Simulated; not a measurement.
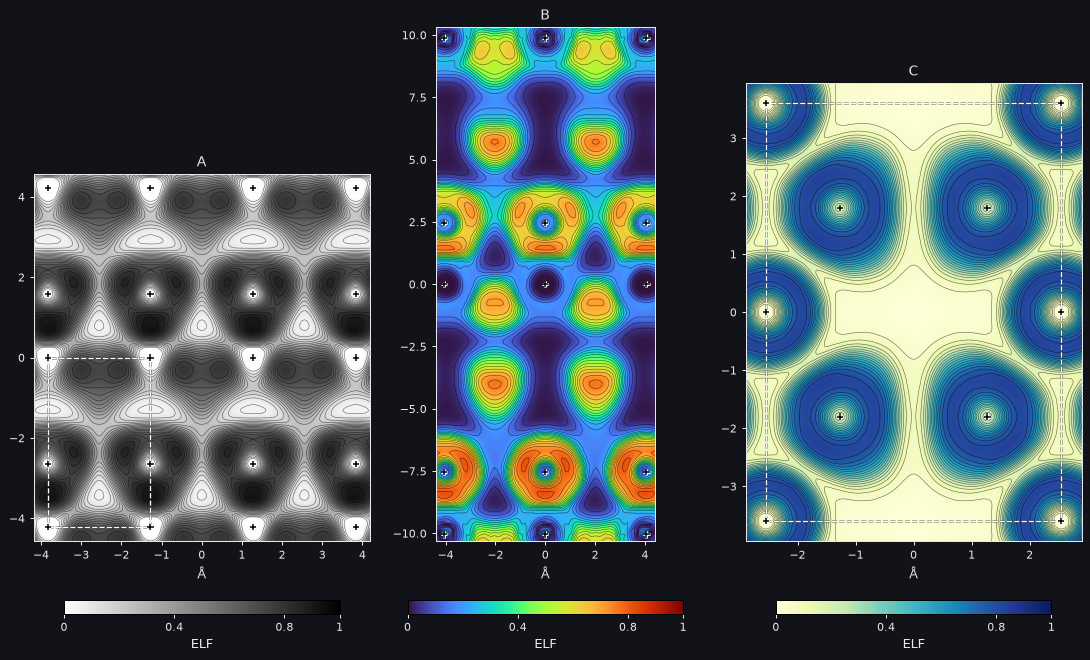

The electron localisation function of 3 systems, each on a plane through atoms (crosses mark nuclei in the plane).

Theory: DFT, PBE, plane waves, PAW.

System 1: ZrO₂, the (011) plane of the conventional cell. Space group Fm-3m; started from the fluorite prototype, which need not be the ambient phase; computed pressure about 4 GPa in this cell.

System 2: ZnGaAsSe, the (100) plane of the conventional cell. Space group R3m; a cell that goes back to a database of computed crystals (as listed there, or changed since), not necessarily the ambient phase; started from the database structure prototype, which need not be the ambient phase.

```cif
data_structure
_symmetry_space_group_name_H-M 'P 1'
_symmetry_Int_Tables_number 1
_cell_length_a 4.0563
_cell_length_b 4.0563
_cell_length_c 19.9453
_cell_angle_alpha 90.000
_cell_angle_beta 90.000
_cell_angle_gamma 120.000
_cell_volume 284.20
loop_
_atom_site_label
_atom_site_type_symbol
_atom_site_fract_x
_atom_site_fract_y
_atom_site_fract_z
_atom_site_occupancy
Zn1 Zn 0.00000 0.00000 0.00211 1
Zn2 Zn 0.66667 0.33333 0.33544 1
Zn3 Zn 0.33333 0.66667 0.66877 1
Ga1 Ga 0.33333 0.66667 0.16503 1
Ga2 Ga 0.00000 0.00000 0.49836 1
Ga3 Ga 0.66667 0.33333 0.83170 1
As1 As 0.00000 0.00000 0.12543 1
As2 As 0.66667 0.33333 0.45876 1
As3 As 0.33333 0.66667 0.79209 1
Se1 Se 0.33333 0.66667 0.29077 1
Se2 Se 0.00000 0.00000 0.62411 1
Se3 Se 0.66667 0.33333 0.95744 1
```

System 3: BN, the (100) plane of the conventional cell. Space group P6₃mc; started from the wurtzite prototype, which need not be the ambient phase.

```
B N
1.0
     2.55443    0.00000    0.00000
    -1.27722    2.21220    0.00000
     0.00000    0.00000    4.22443
B N
2 2
Direct
  0.33333 0.66667 0.00019
  0.66667 0.33333 0.50019
  0.33333 0.66667 0.37481
  0.66667 0.33333 0.87481
```

> Which map belongs to which system?

Panel A is system 3, BN: the plane holds B and N. B–N (1.58 Å): the ELF peaks at about 0.95 between the atoms; a shared but strongly polarised pair. Panel B is system 2, ZnGaAsSe: the plane holds Zn, Ga, As and Se. Zn–As (2.46 Å): the ELF peaks at about 0.75 between the atoms (a covalent bond). Panel C is system 1, ZrO₂: the plane holds Zr and O. Zr–O (2.20 Å): the ELF peaks at about 0.85 in the valence shell of O, 0.6 Å from its nucleus, and drops to about 0.20 between the two atoms (no shared electron pair shows on this line).

Wall-clock times: PBE band structure (3 atoms), 0.42 s on 4 threads; PBE relaxation (2 runs, 4 atoms), 7 to 18 s each on 2 to 4 threads. They ran on various AMD EPYC and Intel Xeon processors. Launch command of the longest: `dft run input.yaml --threads 2 --pin off --max-ram 2211MiB --backend cpu --events-out ev --progress --plain --runs-dir out`. Each time covers all that its run computed. The hosts were shared with other jobs. The program was a development build.
